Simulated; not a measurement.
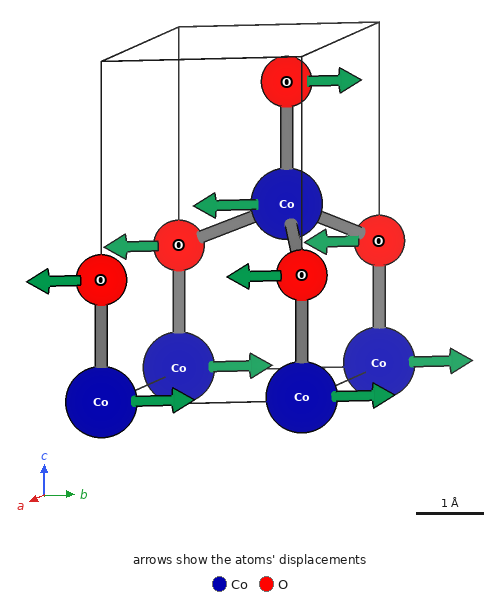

The lowest optical mode of a crystal of CoO, space group P6₃mc (No. 186), at the zone centre. The green arrows are the displacements of the atoms (eigenvector over the root of the mass), of arbitrary overall length and sign. The picture is a ball-and-stick view of the cell of the calculation, seen slightly off an axis.

Level of theory: DFT PBEsol, scalar-relativistic, plane waves, PAW. Set-up: plane-wave cutoff 420 eV; k-point mesh 18 × 18 × 8; occupations gaussian; smearing width 0.2 eV; collinear spin.

The frequencies depend somewhat on the k-mesh and the smearing.

Question: Is this crystal at a minimum with respect to the drawn distortion?

Answer: Yes: this softest mode has a real frequency, and so have all others here. That speaks for this wave vector alone: the rest of the zone isn't judged here. This is the E₂ mode (doubly degenerate; one member of the set is drawn) at 5.7 meV, the lowest optical level, Raman-active by symmetry. All motion is along b; atoms of one kind move against one another, with no net shift of any sublattice; it mainly bends the Co–O bonds; the kinetic energy is shared as Co 84 %, O 16 %.

Cost: the PBEsol phonon run behind this took 40 min of wall time on 4 threads of Intel Xeon 6975P-C (Granite Rapids), with a peak memory of 7.7 GiB. The command was `dft run input.yaml --threads 4 --pin off --max-ram 12288MiB --backend cpu --events-out ev --progress --plain --runs-dir out`. The host was shared with other jobs. The program was a development build.
